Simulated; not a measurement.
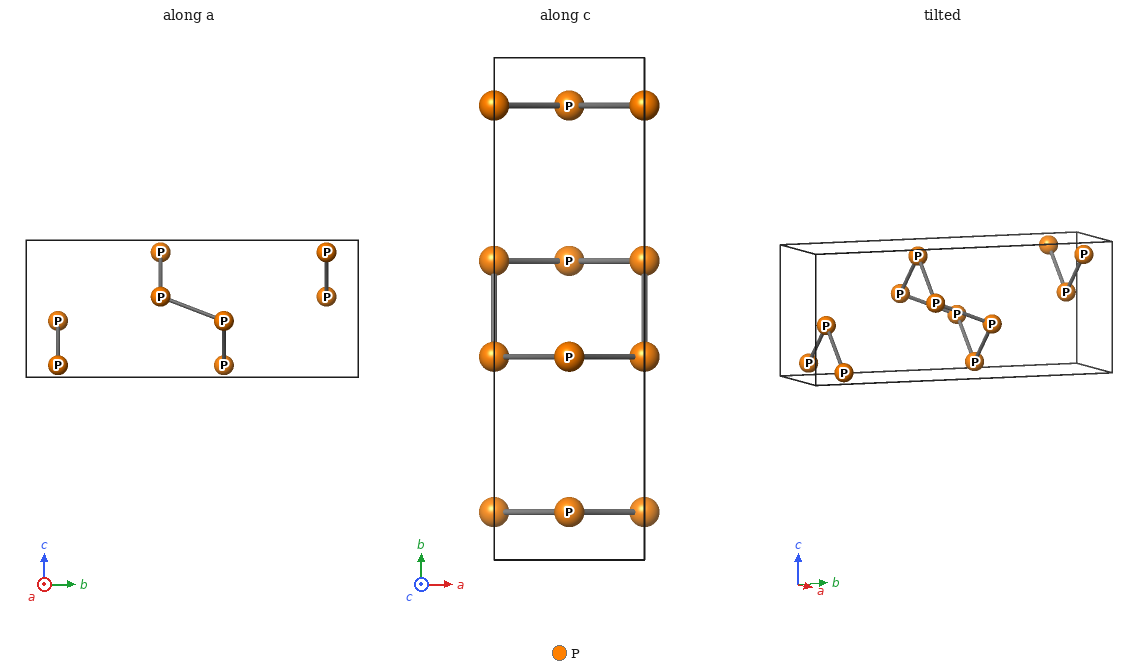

Structure drawing (ball-and-stick), viewed along the a axis, along the c axis and slightly off an axis. The edges of the conventional unit cell are marked.

Edges and angles: a = 3.299 Å, b = 11.020 Å, c = 4.558 Å, α = 90.00°, β = 90.00°, γ = 90.00°.

What is the cell content?

8 (phosphorus), counting shared atoms by their share.

Which Bravais lattice does it have?

Base-centred orthorhombic.

State the space group and its number.

Cmce (No. 64), with P on 8f.

Is the bonded network molecular, chain-like, layered or three-dimensional?

The contacts within bonding distance build P layers parallel to (010).

It goes back to a measured structure from the Crystallography Open Database. Earlier steps of the study may have refined or changed the cell and positions. The program was used for an electronic-structure calculation on it.

A run of the r2SCAN single point behind this (4 atoms in its input) took 3 min of wall time on one thread of Arm Neoverse V1, with a peak memory of 1.1 GiB. The host was shared, so the time is rough. The program was a development build.
